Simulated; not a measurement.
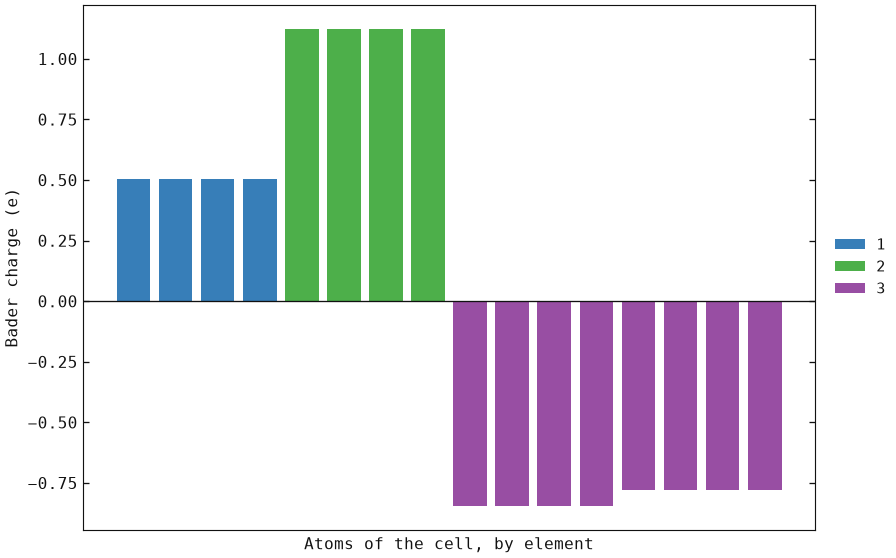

Bader charges of the atoms (positive: electrons lost).

Structure: CuBiS2, space group Pnma (No. 62), 16 atoms in the cell.

DFT with PBE, PAW plane waves, no spin polarisation, 6×9×3 k mesh.

**Which number is which element?**

1 is Cu; 2 is Bi; 3 is S. The Bader charges are Bi +1.12 e, Cu +0.51 e and S from −0.85 to −0.78 e.

The atoms aren't at rest in this cell (largest force 0.4 eV/Å), so the relaxed material can differ. Spin-orbit coupling is left out, which matters for Bi.

Timing: the run behind this (16 atoms in its input) took 6.4 min of wall time on one thread (processor not recorded). The program was a development build.
